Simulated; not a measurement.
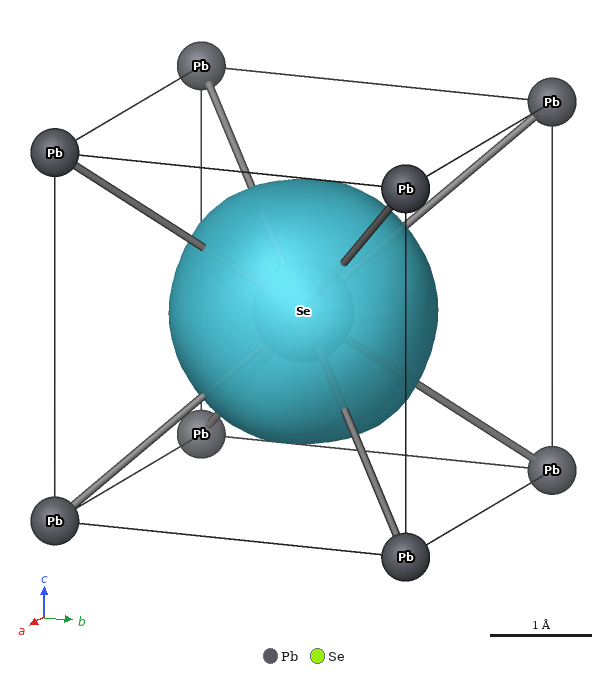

PbSe. Isosurface of the electron localisation function at 0.6 (cyan), seen slightly off an axis. Only the valence region is drawn (cores and ρ < 0.01 e/Å³ removed). Sticks mark near contacts.

Space group Pm-3m; a structure from a database of computed crystals, not necessarily the ambient phase.

Level of theory: Kohn-Sham DFT of a periodic cell, PBE, built-in PAW.

In a PAW calculation such maps are meaningful between the atoms, not at the nuclei.

```
Pb Se
1.0
     3.78432    0.00000    0.00000
     0.00000    3.78432    0.00000
     0.00000    0.00000    3.78432
Pb Se
1 1
Cartesian
  0.0000 0.0000 0.0000
  1.8922 1.8922 1.8922
```

Question: What do the ELF domains correspond to?

Answer: At this value the surface marks out one region wrapped around Se (its valence shell), counted in one cell of 2 atoms. Regions shared between cells count once. Along the contacts the grid gives the following. Pb–Se (3.28 Å): the ELF is about 0.20 at the midpoint.

The PBE single point behind this (2 atoms in its input) needed 0.96 s of wall time on 2 threads of Arm Neoverse V2, with a peak memory of 0.31 GiB. The host was shared, so the time is rough. The program was a development build.
